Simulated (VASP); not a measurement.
## Energy of Ti3Al along an even scaling of the cell

System: Ti3Al (P-6m2, 4 atoms in the cell).
Method: Kohn-Sham DFT of a periodic cell, PBE, VASP PAW PBE potentials, recommended, no spin polarisation (VASP 6.6.1).

The 7 runs differ only in the geometry, by an even scaling of the cell at fixed fractional positions. The structure derives from a Materials Project entry.

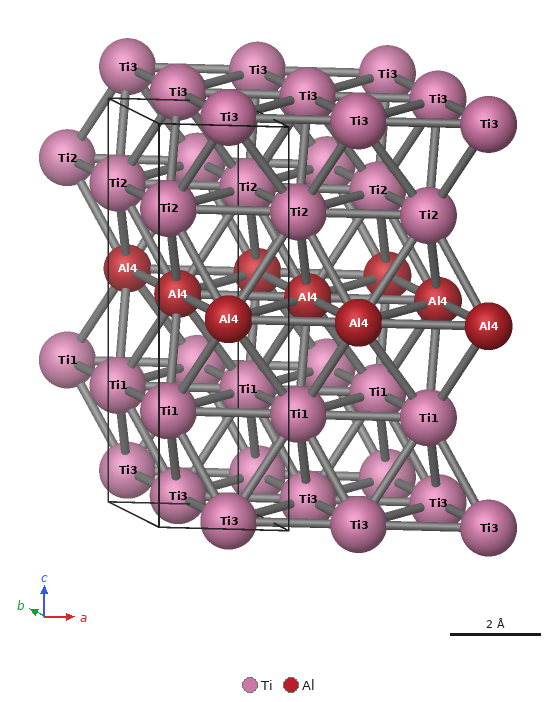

Figure 1. The structure of run 4 (ball-and-stick view of the cell of the calculation, repeated 3 × 3 × 1, seen slightly off an axis; atoms are numbered from 1 in the order of the input).

## INCAR of run 4
```
ALGO     = Normal         # electronic algorithm
EDIFF    = 1E-7           # SCF threshold, eV
ENCUT    = 520            # plane-wave cutoff, eV
GGA      = PE             # functional
ISIF     = 2              # what is computed and relaxed
ISMEAR   = -1             # smearing method
LASPH    = True           # aspherical terms in the spheres
LCHARG   = True           # write CHGCAR
LELF     = True           # ELF
LREAL    = False          # projectors in reciprocal space
LVHAR    = True         
LWAVE    = False          # write WAVECAR
NBANDS   = 28             # bands
NELM     = 60             # most SCF steps
PREC     = Accurate       # precision mode
SIGMA    = 0.05           # smearing width, eV
```

## KPOINTS of run 4
```
k-points
0
Gamma
  10 10 3
```

## POSCAR of run 4
```
Ti3Al
1.0
    2.9275422229      0.0000000000      0.0000000000
   -1.4637711114      2.5353259357      0.0000000000
    0.0000000000      0.0000000000      9.2263620000
Ti Al
3 1
Direct
    0.3333333333      0.6666666667      0.2494060000
    0.3333333333      0.6666666667      0.7505940000
    0.6666666667      0.3333333333      0.0000000000
    0.6666666667      0.3333333333      0.5000000000
```

Command:
```bash
cat potpaw_PBE.64/Ti_sv/POTCAR potpaw_PBE.64/Al/POTCAR > POTCAR
mpirun -np 1 vasp_std > vasp.out
```

Run 2 has the same physical settings and fractional positions; its lattice vectors (Å) are:
```
   2.887976    0.000000    0.000000
  -1.443988    2.501061    0.000000
   0.000000    0.000000    9.101666
```

## Results, with one run withheld

```csv
run,volume per atom (Å³),"free energy per atom, from the lowest run given (meV)",pressure (GPa)
1,16.093,24.21,7.71
2,16.435,?,?
3,16.778,2.74,2.40
4,17.120,0.00,0.10
5,17.463,1.96,−2.00
6,17.805,8.20,−3.90
7,18.147,18.31,−5.63
```

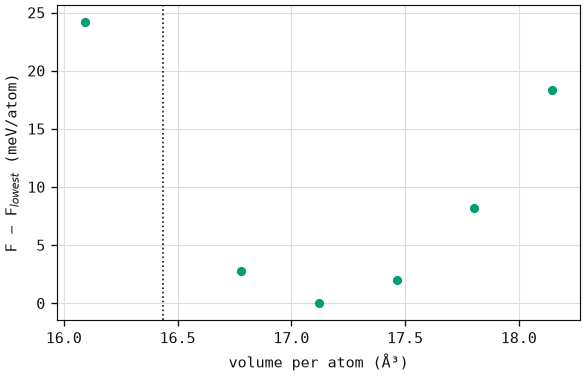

Figure 2. Free energy per atom of the runs given; the dotted line marks run 2.

What should run 2 give?

A cubic polynomial in V^(−2/3) (the Birch–Murnaghan form), fitted to the 6 runs given, misses them by at most 0.01 meV per atom. With x = V^(−2/3) − 0.15001 Å⁻², it reads F = 0.082397 − 462 x + 5.821e+05 x² − 5.9279e+05 x³ (meV per atom). At run 2 it gives 10.65 meV per atom, and the run itself gives 10.64. The slope of the fit gives a pressure −dF/dV of 4.98 GPa there, and the run prints 4.93 GPa. The two needn't agree exactly: the fit is approximate, and the printed stress carries an error of its own. The fit has its minimum at 17.143 Å³ per atom, where V d²F/dV² gives 109 GPa. Cell shape and fractional positions are held, so this is the stiffness under even scaling; the relaxed bulk modulus wasn't computed.

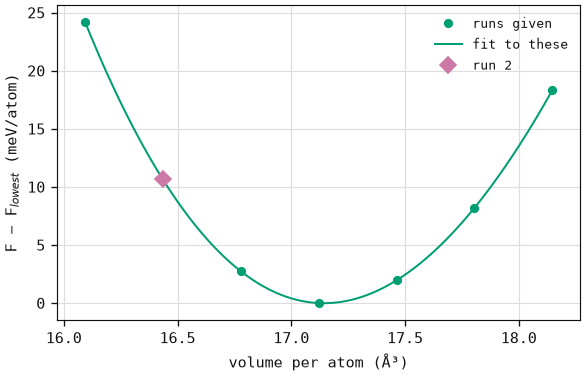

Figure 3. The fit and the withheld run.

## OSZICAR and lines of OUTCAR (run 2)
```
N       E                     dE             d eps       ncg     rms          rms(c)
DAV:   1     0.473816615139E+03    0.47382E+03   -0.19442E+04  1568   0.163E+03
DAV:   2     0.280536966941E+02   -0.44576E+03   -0.43727E+03  1584   0.499E+02
DAV:   3    -0.251833001540E+02   -0.53237E+02   -0.51869E+02  2704   0.145E+02
DAV:   4    -0.309003626531E+02   -0.57171E+01   -0.56814E+01  2232   0.433E+01
DAV:   5    -0.311987413109E+02   -0.29838E+00   -0.29821E+00  2328   0.875E+00    0.156E+01
DAV:   6    -0.279309096657E+02    0.32678E+01   -0.17936E+01  2240   0.349E+01    0.457E+00
DAV:   7    -0.280176219623E+02   -0.86712E-01   -0.48999E+00  2588   0.162E+01    0.533E+00
DAV:   8    -0.277745453722E+02    0.24308E+00   -0.35945E+00  2328   0.939E+00    0.278E+00
DAV:   9    -0.277325179786E+02    0.42027E-01   -0.29592E-01  2448   0.375E+00    0.144E+00
DAV:  10    -0.277451655800E+02   -0.12648E-01   -0.92843E-02  2084   0.243E+00    0.339E-01
DAV:  11    -0.277454059723E+02   -0.24039E-03   -0.25357E-02  2360   0.141E+00    0.201E-01
DAV:  12    -0.277456834375E+02   -0.27747E-03   -0.14782E-03  2080   0.442E-01    0.628E-02
DAV:  13    -0.277456588033E+02    0.24634E-04   -0.38584E-04  2312   0.168E-01    0.445E-02
DAV:  14    -0.277456527612E+02    0.60421E-05   -0.62914E-05  2160   0.599E-02    0.913E-03
DAV:  15    -0.277456555593E+02   -0.27981E-05   -0.70117E-06  2352   0.266E-02    0.756E-03
DAV:  16    -0.277456554937E+02    0.65599E-07   -0.63828E-07  1800   0.595E-03
   1 F= -.27745655E+02 E0= -.27731997E+02  d E =-.273177E-01
[... from OUTCAR:]
  free energy    TOTEN  =       -27.74565549 eV
  energy without entropy =      -27.71833784  energy(sigma->0) =      -27.73199667
 E-fermi :   8.4245     XC(G=0): -11.3779     alpha+bet :-16.5527
  free  energy   TOTEN  =       -27.7456554937 eV
  energy  without entropy=      -27.7183378416  energy(sigma->0) =      -27.73199667
```

Wall time of the runs with 4 atoms in the input: PBE equation of state (5 runs), 44 to 49 s each; PBE single point, 50 s. They ran on one MPI rank of Intel Xeon Platinum 8488C (Sapphire Rapids). This isn't a like-for-like benchmark. The hosts were shared with other jobs.
